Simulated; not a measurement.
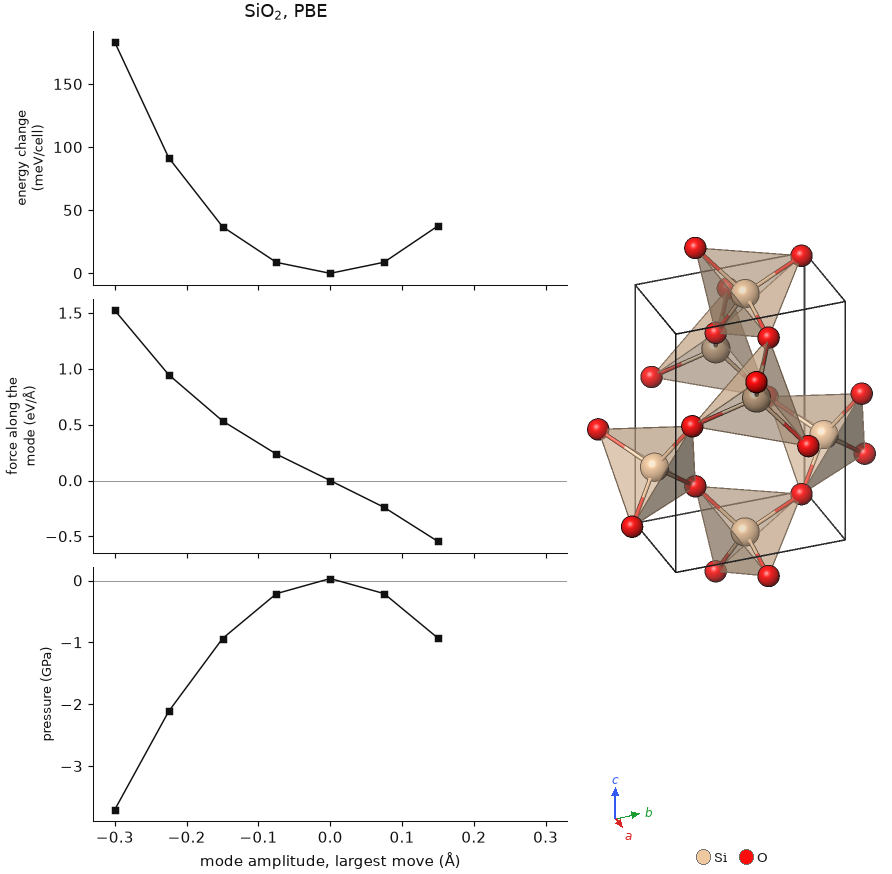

Plotted: energy change, force along the mode and pressure against mode amplitude for SiO₂, space group P3_121 (No. 152). The cell is drawn beside the plot.

Starting cell:
```yaml
crystal:
  lattice:
    - [5.02014, 0.00000, 0.00000]
    - [-2.51007, 4.34757, 0.00000]
    - [0.00000, 0.00000, 5.50896]
  atoms:
    - { symbol: Si, position: [0.47651, 0.00000, 0.33333] }
    - { symbol: Si, position: [0.00000, 0.47651, 0.66667] }
    - { symbol: Si, position: [0.52349, 0.52349, 0.00000] }
    - { symbol: O, position: [0.41446, 0.25578, 0.20544] }
    - { symbol: O, position: [0.74422, 0.15869, 0.53877] }
    - { symbol: O, position: [0.84131, 0.58554, 0.87211] }
    - { symbol: O, position: [0.25578, 0.41446, 0.79456] }
    - { symbol: O, position: [0.15869, 0.74422, 0.46123] }
    - { symbol: O, position: [0.58554, 0.84131, 0.12789] }
```

Displacement pattern for amplitude 1 (x, y, z for each atom, in the order of the cell):
| atom | x | y | z |
| --- | --- | --- | --- |
| Si1 | −0.14 | 0.13 | −0.04 |
| Si2 | 0.19 | 0.07 | 0.07 |
| Si3 | −0.03 | −0.19 | −0.02 |
| O4 | −0.50 | −0.13 | 0.05 |
| O5 | 0.36 | 0.40 | −0.66 |
| O6 | 0.39 | −0.61 | 0.61 |
| O7 | 0.45 | −0.12 | −0.50 |
| O8 | −0.18 | 0.68 | 0.71 |
| O9 | −0.56 | −0.26 | −0.21 |

How it was computed, with an electronic-structure code: a normal mode of the cell frozen into a crystal at growing amplitude, by plane-wave density functional theory with PAW datasets, free energies less that of the undisturbed cell, pressure positive in compression; scalar-relativistic. Level: PBE, no spin polarisation.

```csv
setting,value
wave cutoff,420 eV
k mesh,6×6×4
occupations,Gaussian
smearing width,0.05 eV
k shift,"(0, 0, 0) (mesh steps)"
start,relaxed
```

The points at mode amplitude 0.2250 Å, 0.2625 Å and 0.3000 Å are left out of the plot. What values does the calculation give there?

| mode amplitude, largest move (Å) | energy change (meV/cell) | force along the mode (eV/Å) | pressure (GPa) |
| --- | --- | --- | --- |
| 0.2250 | 93.6 | −0.97 | −2.090 |
| 0.2625 | 135.1 | −1.25 | −2.822 |
| 0.3000 | 187.9 | −1.57 | −3.644 |

Cost: 10 of the runs behind this (PBE single point; inputs of 9 atoms) needed 7.6 to 32 s of wall time each (median 23 s), on 2 threads of Intel Xeon at 2.5 GHz (Skylake/Cascade Lake). Launch command: `dft run input.yaml --threads 2 --pin off --max-ram 5120MiB --backend cpu --events-out ev --progress --plain --runs-dir out`. The hosts were shared, and the program was a development build.
